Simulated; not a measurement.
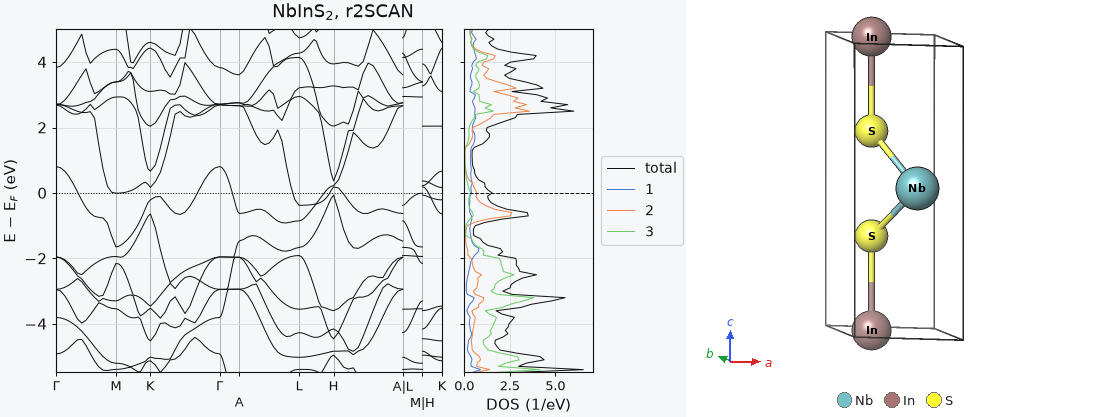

Band structure and density of states, beside the structure. Energies are counted from the Fermi level. The partial curves are projected on Löwdin-orthogonalised atomic shells.

Calculation on NbInS$_{2}$, space group P-6m2 (No. 187), 4 atoms in the cell.

DFT r2SCAN, scalar-relativistic, plane waves, PAW, no spin polarisation, 15×15×6 k mesh, 500 eV cutoff.

Q: Assign each number in the legend. The candidates: In, Nb, S.

A: 1 is In; 2 is Nb; 3 is S.

Q: Does this material conduct, going by its bands?

A: A metal: 2 bands cross the Fermi level along this path.

Timing: the r2SCAN single point behind this (4 atoms in its input) took 3.3 min of wall time on one thread of Arm Neoverse V1. The host was shared, and the program was a development build.
